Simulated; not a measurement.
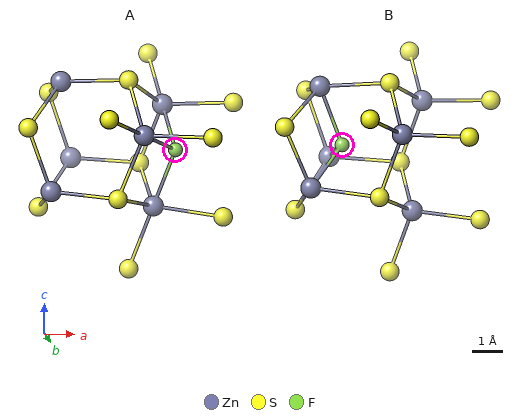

The two relaxed end points of a path for a defect cell of composition Zn$_{6}$S$_{6}$F (cell charge −1) (13 atoms in the cell). The picture is a ball-and-stick view of the atoms within 4.6 Å of the middle of the path, seen from a free direction. The moving atom is ringed, with any periodic copies. Bonds to atoms that aren't drawn are left out.

The calculation used DFT PBE, scalar-relativistic, plane waves, PAW.

The input:
```yaml
crystal:
  lattice:
    - [0.0, 0.0, 6.3046430411]
    - [-5.7661004008, -3.3290596185, 0.0]
    - [5.7661004007, -3.3290596186, 0.0]
  atoms:
    - { symbol: Zn, position: [6.84946e-05, 0.3291620232, 0.9999978014] }
    - { symbol: Zn, position: [6.82778e-05, 0.9999968961, 0.329163208] }
    - { symbol: Zn, position: [6.7701e-05, 0.6708274734, 0.670828245] }
    - { symbol: Zn, position: [0.5004648527, 0.3038386502, 0.3038379756] }
    - { symbol: Zn, position: [0.5004696443, 1.0000046038, 0.6961701995] }
    - { symbol: Zn, position: [0.5004701437, 0.6961709128, 4.8408e-06] }
    - { symbol: S, position: [0.3668181238, 0.3564476291, 1.0000018959] }
    - { symbol: S, position: [0.3668181823, 1.0000025661, 0.3564480397] }
    - { symbol: S, position: [0.3668202209, 0.6435564178, 0.6435565098] }
    - { symbol: S, position: [0.8784499132, 0.3418483173, 0.341849042] }
    - { symbol: S, position: [0.8784499822, 0.9999974339, 0.6581462243] }
    - { symbol: S, position: [0.8784499083, 0.6581453199, -1.8959e-06] }
    - { symbol: F, position: [0.6201773279, 1.12138e-05, 1.03087e-05] }
total_charge: -1
basis:
  ecutwfc: 420
  xc_grid: 2
kpoints:
  mp_grid: { grid: [2, 2, 2], shift: [0.0, 0.0, 0.0] }
hamiltonian:
  xc: pbe
scf:
  occupations: { method: gaussian, width: 0.02 }
output:
  forces: true
neb:
  images: 5
  f_tol: 0.05
  max_iterations: 70
  order_check: false
  final_atoms:
    - { symbol: Zn, position: [0.0004696443, 0.3038344043, 1.0000046038] }
    - { symbol: Zn, position: [0.0004648527, 1.0000006746, 0.3038386502] }
    - { symbol: Zn, position: [0.0004701437, 0.696166072, 0.6961709128] }
    - { symbol: Zn, position: [0.5000684946, 0.3291642218, 0.3291620232] }
    - { symbol: Zn, position: [0.500067701, 0.9999992284, 0.6708274734] }
    - { symbol: Zn, position: [0.5000682778, 0.6708336882, -3.1039e-06] }
    - { symbol: S, position: [0.3784499822, 0.3418512096, 0.9999974339] }
    - { symbol: S, position: [0.3784499132, 0.9999992753, 0.3418483173] }
    - { symbol: S, position: [0.3784499083, 0.6581472158, 0.6581453199] }
    - { symbol: S, position: [0.8668181238, 0.3564457332, 0.3564476291] }
    - { symbol: S, position: [0.8668202209, 0.999999908, 0.6435564178] }
    - { symbol: S, position: [0.8668181823, 0.6435545264, 2.5661e-06] }
    - { symbol: F, position: [0.1201773279, 9.051e-07, 1.12138e-05] }
```

Run as
```bash
dft run input.yaml --threads 4 --pin off --max-ram 8192MiB --backend cpu --events-out ev --progress --plain --runs-dir out
```

Question: What barrier does the band find between them, and by what path?

Answer: The two ends have the same energy, and the highest point, image 3, lies 0.90 eV above the start. The F atom travels furthest, 3.15 Å from end to end, along −a, on a straight line. At the highest image its nearest neighbour (Zn) is 2.15 Å away, against 2.16 Å at the start, and the surrounding atoms stand up to 0.23 Å off the mean of their end positions. The band converged in 4 iterations. The largest component of the band force went from 2.3 to 0.04 eV/Å. The climbing image converged on the top of the path. Its curvatures weren't checked.

Energies of the converged images:

```csv
image,path (Å),E (eV)
0,0.00,0.000
1,0.57,0.293
2,1.13,0.748
3,1.70,0.895
4,2.27,0.761
5,2.84,0.303
6,3.41,0.000
```

The geometry at the top of the path:

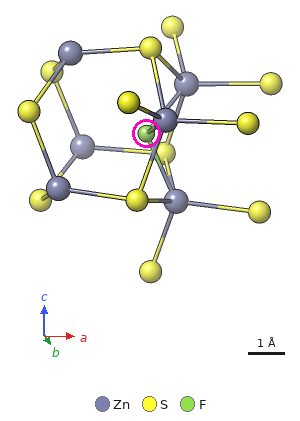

Limits of the set-up: the periodic images lie only 6.3 Å apart, so the values are limited by the cell's size; the cell is charged, on a uniform background, and energies carry no finite-size correction.

The run took 78 s on 4 threads of Arm Neoverse V1, on a shared host, peak memory 1.3 GiB.
